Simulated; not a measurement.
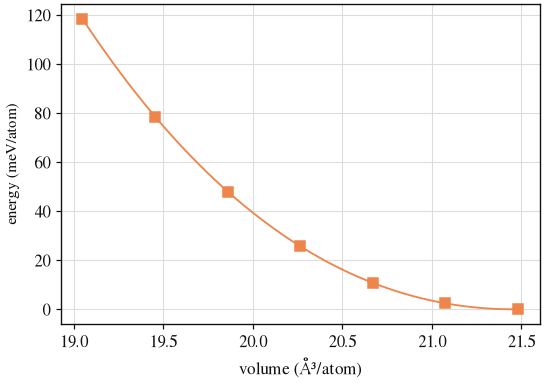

The picture above shows the energy against volume for PtSe₂, space group P-3m1 (No. 164).

The given structure:
```
Pt Se
1.0
     3.72400    0.00000    0.00000
    -1.86200    3.22508    0.00000
     0.00000    0.00000    5.06200
Pt Se
1 2
Direct
  0.00000 0.00000 0.00000
  0.66667 0.33333 0.75000
  0.33333 0.66667 0.25000
```

Computed with an electronic-structure code: plane-wave DFT, no spin polarisation; energies at scaled volumes of the given cell, shape and fractions fixed, counted from the fit's minimum, third-order Birch-Murnaghan fit. Level: PBE.

| setting | value |
| --- | --- |
| k mesh | 8×8×5 |
| occupations | Fermi–Dirac |
| smearing width | 0.05 eV |
| potentials | built-in PAW |
| wave cutoff | 420 eV |
| density cutoff | 1680 eV |

This calculation gives: equilibrium volume 21.46 Å³/atom and bulk modulus 111 GPa.

Now the level changes from PBE to r2SCAN. The second calculation uses wave cutoff 500.0 eV. How do these quantities change?

The equilibrium volume falls from 21.46 to 21.02 Å³/atom (−2.1 %) and the bulk modulus rises from 111 to 122 GPa (+10 %).

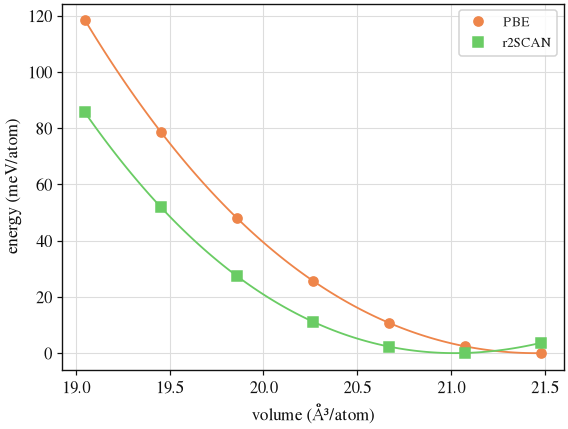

The two results together.

For PBE, limits of the calculation: the fit and the printed pressures don't fully agree, or the minimum lies near the end of the range; spin-orbit coupling left out, heavy elements; shape and atomic fractions are frozen while scaling, which makes layered, chain and framework solids too stiff.

For r2SCAN, limits of the calculation: spin-orbit coupling left out, heavy elements; shape and atomic fractions are frozen while scaling, which makes layered, chain and framework solids too stiff.

V0 and the bulk modulus come from third-order Birch–Murnaghan fits.

Wall-clock times with 3 atoms in the input: PBE single point (7 runs), 0.98 to 1.7 s each; r2SCAN single point (7 runs), 2.7 to 3.3 s each; PBE equation of state, 9.8 s; r2SCAN equation of state, 21 s. They ran on 2 threads of Intel Xeon 6975P-C (Granite Rapids). The times give a sense of scale, and aren't a controlled comparison. The hosts were shared with other jobs. The program was a development build.
